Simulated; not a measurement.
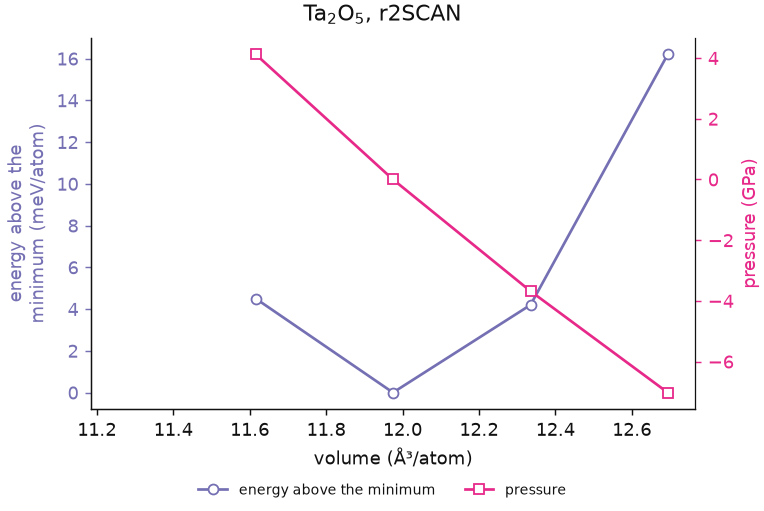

The figure shows the energy above the minimum and pressure against volume for Ta₂O₅, space group C2/c (No. 15).

Cell as given: a = 6.856 Å, b = 6.856 Å, c = 5.534 Å, α = 102.91°, β = 102.91°, γ = 41.59°; 14 atoms.

Calculation: third-order Birch-Murnaghan fit to density functional energies at scaled volumes of the given relaxed cell, shape and atoms relaxed at each volume (as far as symmetry leaves them free); energies count from the fitted minimum; plane waves with PAW datasets, Γ-centred k mesh. Level: r2SCAN, no spin polarisation.

wave cutoff 500 eV; k mesh 6×6×4; occupations Gaussian; smearing width 0.02 eV.

The point at volume 11.257 Å³/atom is left out of the plot. What does the calculation give there?

```csv
volume (Å³/atom),energy above the minimum (meV/atom),pressure (GPa)
11.257,19.0,8.92
```

Cost: 5 of the runs behind this (inputs of 14 atoms) needed 1.8 to 4.9 min of wall time each (median 4.7 min), on 4 threads of Intel Xeon at 2.5 GHz (Skylake/Cascade Lake). The hosts were shared, and the program was a development build.
